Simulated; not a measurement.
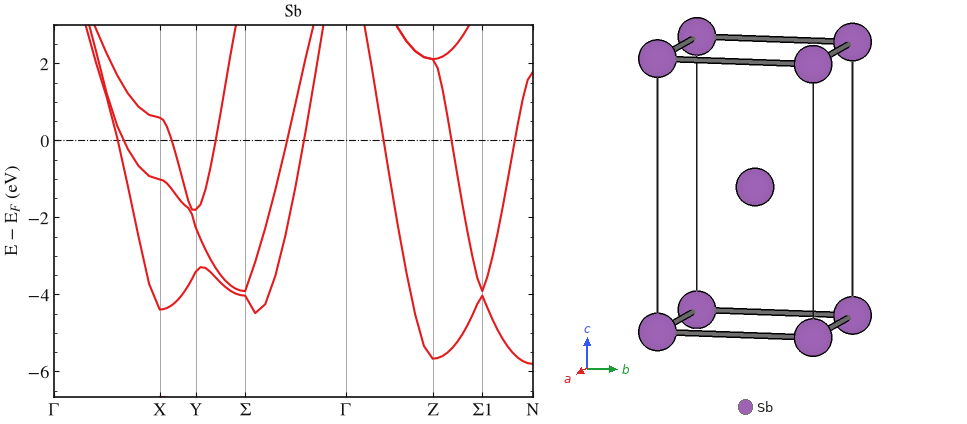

Band structure of Sb, space group I4/mmm (No. 139), 1 atom in the primitive cell (a = 3.153 Å, c = 5.424 Å (tetragonal axes)), beside the structure. Method: PBEsol, all-electron LAPW, no spin polarisation, no spin-orbit coupling, 12×12×12 k mesh, Fermi-Dirac smearing of 0.05 eV. Energies are counted from the Fermi level. The path runs straight from each named point to the next.

A metal: 3 bands cross the Fermi level along this path. Bands cross the Fermi level on every line of the path.

Spin-orbit coupling is left out, which matters for Sb. This isn't the form of Sb at room conditions, which is rhombohedral. Bands are joined in order of energy, so crossings between the computed points show as kinks or gaps. In reduced coordinates of the cell that was run, X is (0, 0, 0.5), Y is (−0.169, 0.169, 0.5), Σ is (−0.334, 0.334, 0.334), Z is (0.5, 0.5, −0.5), Σ1 is (0.334, 0.666, −0.334) and N is (0, 0.5, 0).

The PBEsol band structure behind this took 15 s of wall time on one thread of AMD EPYC 7R43 (Zen 3), with a peak memory of 0.35 GiB. The host was shared with other jobs. The program was a development build.
